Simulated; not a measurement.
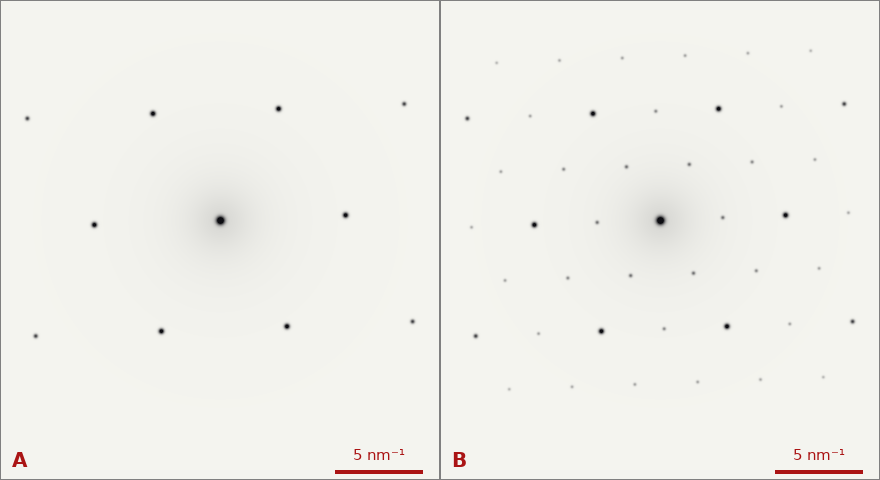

Two kinematic electron diffraction simulations (200 kV, B = 0.5 Å²) along [111] of MnPt₃, space group Pm-3m (No. 221), a = 3.900 Å. In one, Mn and Pt are ordered as in the structure; in the other they share their sites at random (average scattering factor, positions unchanged, diffuse scattering left out). Structure: the input geometry of an electronic-structure calculation (not necessarily at equilibrium).

### Which pattern belongs to the ordered crystal, and which reflections tell?

B is ordered. It has superlattice reflections such as 0 1 -1, 1 -1 0, 1 0 -1, 1 -2 1 (d = 2.76 Å for the first), whose structure factor is proportional to f(Mn) − f(Pt); they vanish when the two elements are mixed, because the mixed crystal has a smaller primitive cell, and only the fundamental reflections remain.

Run time: the calculation behind this (8 atoms in its input) needed 13 s of wall time on 2 threads of Intel Xeon Platinum 8259CL (Skylake/Cascade Lake), with a peak memory of 0.61 GiB. The host was shared with other jobs. The program was a development build.
